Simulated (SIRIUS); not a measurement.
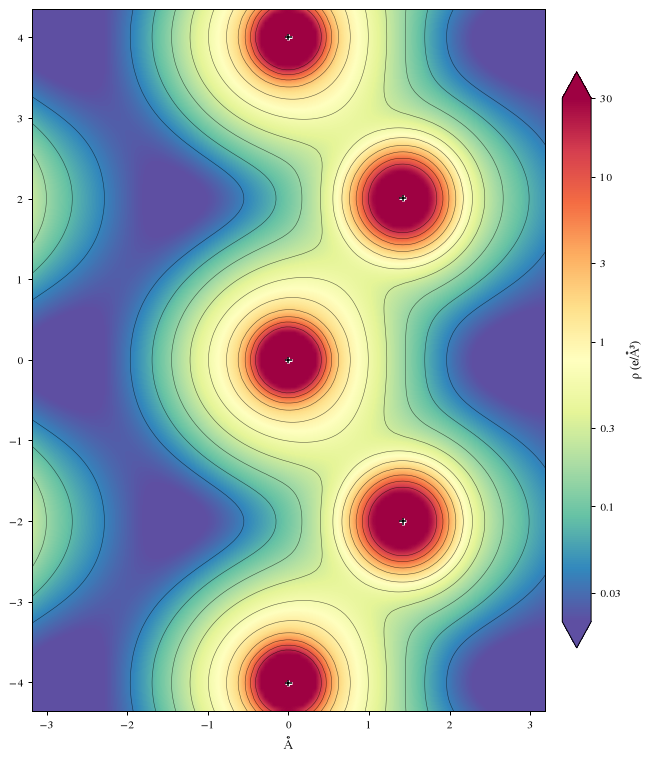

The total electron density on a plane through atoms (crosses mark nuclei in the plane).

Method: Kohn-Sham DFT of a periodic cell, PBEsol, all-electron FP-LAPW in SIRIUS 7.12.0.

Candidates:
A. ZnSe, a = 5.67 Å, b = 5.67 Å, c = 5.67 Å, α = 90.00°, β = 90.00°, γ = 90.00°. Space group F-43m.
B. Br, a = 6.73 Å, b = 4.65 Å, c = 8.70 Å, α = 90.00°, β = 90.00°, γ = 90.00°. Space group Cmce; not relaxed (largest force 0.7 eV/Å).
C. MoS2, a = 3.18 Å, b = 3.18 Å, c = 21.67 Å, α = 90.00°, β = 90.00°, γ = 120.00°. Space group P-3m1; a cell that goes back to a database of computed crystals (as listed there, or changed since), not necessarily the ambient phase.

Q: Which system is this?

A: Candidate A: ZnSe on the (101) plane of the conventional cell, which holds Se and Zn. Zn–Se (2.45 Å): ρ is about 0.47 e/Å³ halfway.

Timing: 3 timed runs behind this (PBEsol single point; inputs of 2 to 6 atoms) took 53 s to 17 min of wall time each, on one thread of various AMD EPYC, Arm Neoverse and Intel Xeon processors. The hosts were shared, so the times are rough.
